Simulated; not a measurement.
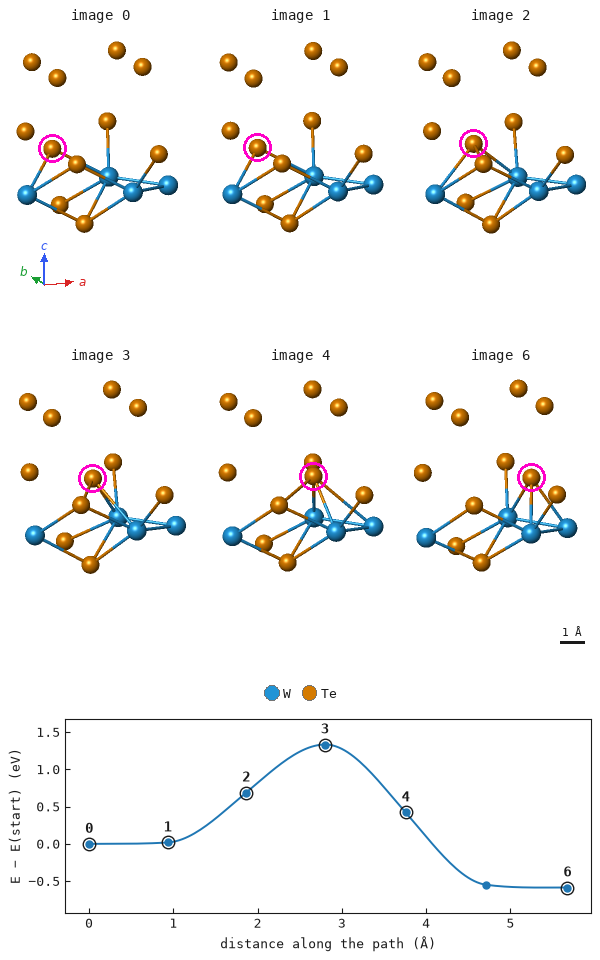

A nudged-elastic-band calculation for a defect cell of composition Te₁₅W₈ with a Te vacancy (23 atoms in the cell). Images are numbered from 0 (start) to 6 (end). A ball-and-stick model of the atoms within 4.7 Å of the middle of the path, seen slightly off an axis. The moving atom is ringed, with any periodic copies. Bonds to atoms that aren't drawn are left out.

The calculation used an electronic-structure code, DFT, PAW plane waves, PBE. Set-up: plane-wave cutoff 420 eV; k-point mesh 2 × 2 × 1; Fermi-Dirac smearing 0.05 eV; 5 movable images; climbing image; force threshold 0.1 eV/Å; iteration limit 40.

Describe the mechanism and the energy profile.

It is a vacancy jump: a nearby atom moves into the empty site and leaves its own site empty. A Te atom travels furthest, 3.46 Å from end to end, roughly along [2 −1 0], on a path that bends up to 0.28 Å away from the straight line. At the highest image its nearest neighbour (W) is 2.62 Å away, against 2.83 Å at the start, and the surrounding atoms stand up to 0.42 Å off the mean of their end positions. The energy climbs by 1.33 eV to image 3 and then falls by 1.92 eV, so the end point sits at −0.59 eV. The band converged in 13 iterations. The largest component of the band force went from 11 to 0.035 eV/Å. The climbing image converged on the top of the path. Its curvatures weren't checked. The force threshold of 0.1 eV/Å is loose, so the barrier is approximate.

Limits of the set-up: the k-point mesh may be coarse for a cell with partly filled bands; the periodic images lie only 6.3 Å apart, so the values are limited by the cell's size.

Cost: 12 min on 4 threads of Arm Neoverse V2, with other jobs on the host, peak memory 3.6 GiB.
